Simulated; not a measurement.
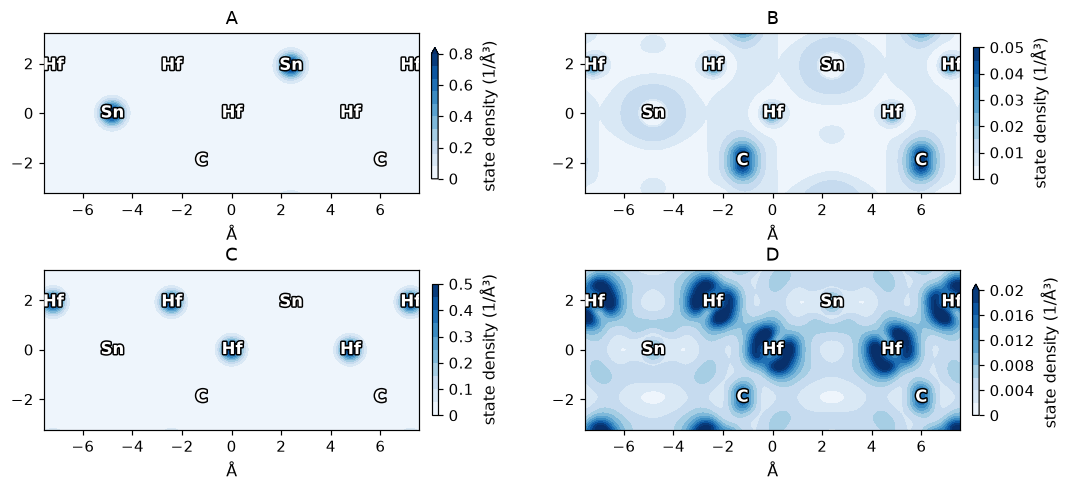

Hf2SnC: densities of the states in four energy windows, on the (110) plane of the conventional cell.

Space group P6_3/mmc; the calculation finds a residual pressure of about 3 GPa at this fixed cell. The cell comes from a database of computed structures, not from a measurement.

Method: DFT PBE, scalar-relativistic, plane waves, PAW.

Core electrons are frozen (PAW), so the fields are smoothed inside the atomic spheres.

Question: The windows, about the Fermi level, are −21.58 to −21.26 eV, −12.3 to −8.2 eV, −8.2 to −4.1 eV and 0.0 to +1.2 eV. Which panel shows which?

Answer: Panel A: −21.58 to −21.26 eV, a separate group of bands (semicore or deep states), mainly Sn 4d (over 95 %).
Panel B: −8.2 to −4.1 eV, the middle third of the occupied valence band, mainly Hf 5d (30 %), C 2p (25 %) and Sn 5s (20 %).
Panel C: −12.3 to −8.2 eV, the lower third of the occupied valence band, mainly Hf 4f (90 %).
Panel D: 0.0 to +1.2 eV, the empty states just over the Fermi level, mainly Hf 5d (75 %) and Sn 5p (15 %).
The characters are Löwdin shares on a minimal set of atomic orbitals.

Time and hardware: of two timed runs behind this (inputs of 8 atoms), the shorter took 51 s of wall time and the longer 77 s, on 2 threads of Arm Neoverse N1. Launch command: `dft run input.yaml --threads 2 --pin off --max-ram 4096MiB --backend cpu --events-out ev --progress --plain --runs-dir out`. The hosts were shared, and the program was a development build.
